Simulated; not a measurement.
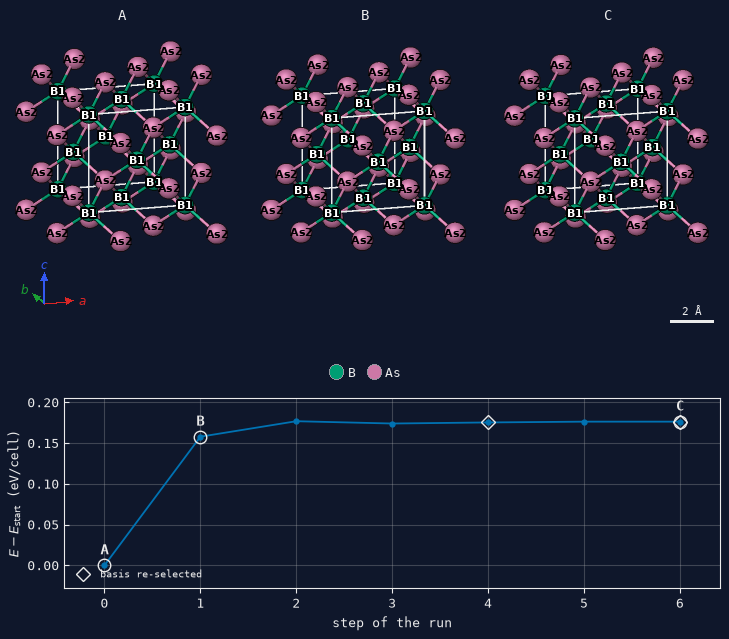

Frames of a relaxation of a crystal of BAs (set up in F-43m), marked on the history of the run. Style: ball-and-stick. Shown: the conventional cell (4 times the calculation's cell), slightly off an axis. Lengths and directions refer to the drawn axes.

Case: relaxed at 20 GPa.

Level of theory: DFT PBE, scalar-relativistic, plane waves, PAW.

Input file:
```yaml
crystal:
  lattice:
    - [0.0, 2.4046443033, 2.4046443033]
    - [2.4046443033, 0.0, 2.4046443033]
    - [2.4046443033, 2.4046443033, 0.0]
  atoms:
    - { symbol: B, position: [0.0, 0.0, 0.0] }
    - { symbol: As, position: [0.75, 0.75, 0.75] }
basis:
  ecutwfc: 420
kpoints:
  mp_grid: { grid: [10, 10, 10] }
hamiltonian:
  xc: pbe
scf:
  occupations: { method: fixed }
output:
  forces: true
  stress: true
  eigenvalues: true
relax:
  adjacent_minimum: "off"
  f_tol: 0.001
  max_steps: 60
  cell: { stress_tol: 0.02, p_target: 20.0 }
```

Run as
```bash
dft run input.yaml --threads 1 --pin off --max-ram 3072MiB --backend cpu --events-out ev --progress --plain --runs-dir out
```

Q: Describe the path.

A: Over 4 accepted moves (6 points after the start) the energy rises by 0.176 eV per cell of the calculation. With the target pressure of 20 GPa, the enthalpy E + pV changes by −0.214 eV per cell of the calculation. All forces vanish by symmetry, so only the cell relaxes. Pressure: 0.00 GPa at the start and 20.00 GPa at the end. At 2 points the geometry stayed and the basis and grid were re-selected for the new cell (energy shift of 1.3 meV per cell of the calculation at most each time). The atoms keep their places relative to the cell (all moves are under 0.005 Å). The drawn cell changes as follows: a = b = c 4.809 → 4.622 Å (−3.9 %); the volume changes by −11.2 %. Near-neighbour distances that change, for instance: B1–As2 2.082 → 2.001 Å. The space group stays F-43m (No. 216). Energy changes below include the shifts from bases selected anew. From step 0 to 1: volume −10.7 %, energy +0.158 eV per cell of the calculation. From step 1 to 6: volume −0.6 %, energy +18.5 meV per cell of the calculation.

```tsv
step	E − E(0), meV/atom	pressure, GPa	volume, Å³/atom	note
0	0.00	0.00	13.904	
1	78.98	18.88	12.412	
2	88.48	20.19	12.334	
3	87.06	20.00	12.345	
4	87.73	19.93	12.345	same geometry, new basis
5	88.21	20.00	12.341	
6	88.21	20.00	12.341	same geometry, new basis
```

Time and hardware: the PBE cell relaxation behind this (2 atoms in its input) needed 16 s on one thread of Intel Xeon Platinum 8259CL (Skylake/Cascade Lake), with a peak memory of 0.37 GiB. The host was shared with other jobs. The program was a development build.
